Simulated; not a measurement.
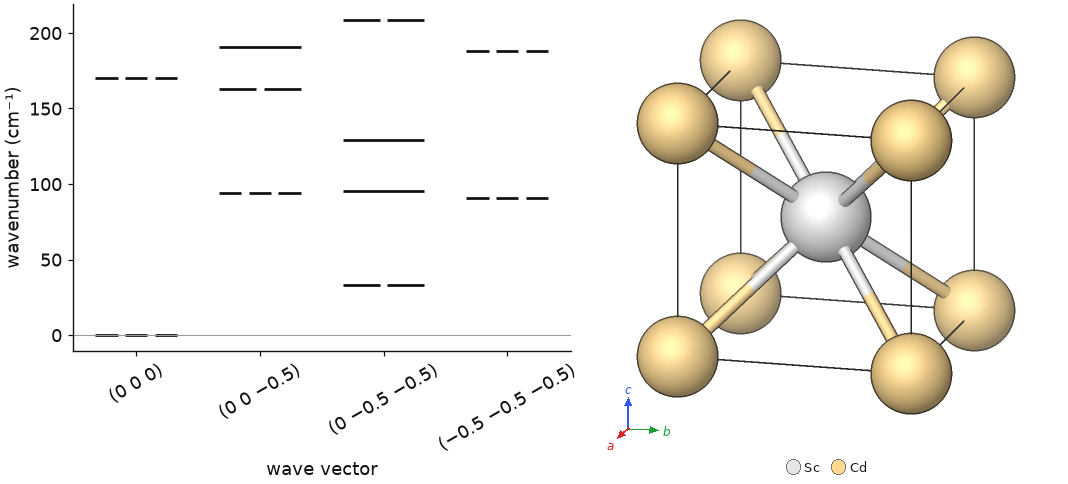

The figure shows the phonon frequencies at several wave vectors (in fractions of the reciprocal vectors of the given cell) for ScCd, space group Pm-3m (No. 221). Imaginary frequencies are drawn as negative. The cell is drawn beside the plot.

The given structure:
```
CELL_PARAMETERS angstrom
3.50905 0.00000 0.00000
0.00000 3.50905 0.00000
0.00000 0.00000 3.50905
ATOMIC_POSITIONS crystal
Sc 0.50000 0.50000 0.50000
Cd 0.00000 0.00000 0.00000
```

Calculation: harmonic phonon frequencies at the irreducible points of a q mesh with atoms at rest in the given cell, q in fractions of the reciprocal cell vectors, no long-range term at q = 0, imaginary frequencies are negative, the first points where there are many; plane waves with PAW datasets. Level: PBEsol, no spin polarisation.

- wave cutoff: 420 eV
- k mesh: 12×12×12
- occupations: Fermi–Dirac
- smearing width: 0.15 eV
- volume relative to the relaxed cell: 1.02
- phonon method: linear response
- q mesh: 2×2×2

Question: What do the frequencies say about stability?

Answer: No frequency is imaginary, so the structure is stable to these displacements at the wave vectors computed.

Question: What is the highest frequency?

Answer: The highest mode among the wave vectors computed lies at 208.6 cm⁻¹, at (0 −0.5 −0.5).

Limits of the calculation: levels loosely converged; metal sensitive to the k mesh.

The PBEsol phonon run behind this needed 82 s of wall time on 2 threads (processor not recorded). The program was a development build.
